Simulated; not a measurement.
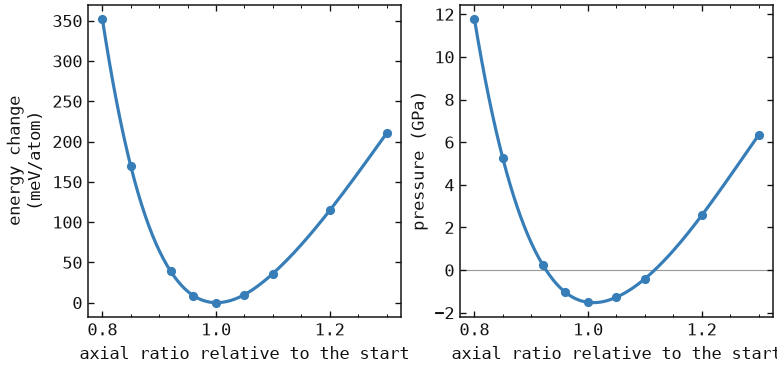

Computed with an electronic-structure code: deformation of a crystal at fixed volume, lengths along the axis scaled against those across it, fractional coordinates fixed, by plane-wave density functional theory with PAW datasets, free energies less that of the undisturbed cell, pressure positive in compression; scalar-relativistic. Level: PBEsol, no spin polarisation.

- wave cutoff: 420 eV
- k mesh: 22×22×22
- occupations: Gaussian
- smearing width: 0.15 eV
- k shift: (0, 0, 0) (mesh steps)
- start: as given
- path: axial
- axis direction: (0, 0, 1) (Cartesian unit vector)

Structure:
```yaml
crystal:
  lattice:
    - [1.21846, -3.97638, 0.00000]
    - [1.21846, 3.97638, 0.00000]
    - [0.00000, 0.00000, 2.47550]
  atoms:
    - { symbol: Cu, position: [0.13387, 0.86613, 0.25000] }
    - { symbol: Cu, position: [0.86613, 0.13387, 0.75000] }
```

Caption: Energy change and pressure against relative axial ratio for Cu, space group Cmcm (No. 63).

The energy change is 352 meV/atom at relative axial ratio 0.80 and 210 meV/atom at 1.30; the lowest computed point is at relative axial ratio 1.00 (0 meV/atom). The pressure goes from 11.8 GPa at relative axial ratio 0.80 to 6.3 GPa at 1.30, not monotonically, with a low of −1.5 GPa at 1.00, and changes sign near 0.93 and 1.11.

Caveats: reference crystal is not relaxed; the atomic fractions, and in a volume scan the shape, are frozen while scaling, which makes layered, chain and framework solids too stiff.

Run times: 9 of the runs behind this (PBEsol single point; inputs of 2 atoms) took 50 to 83 s of wall time each (median 61 s), on one thread of Intel Xeon Platinum 8259CL (Skylake/Cascade Lake). Launch command: `dft run input.yaml --threads 1 --pin off --max-ram 2560MiB --backend cpu --events-out ev --progress --plain --runs-dir out`. The hosts were shared, and the program was a development build.
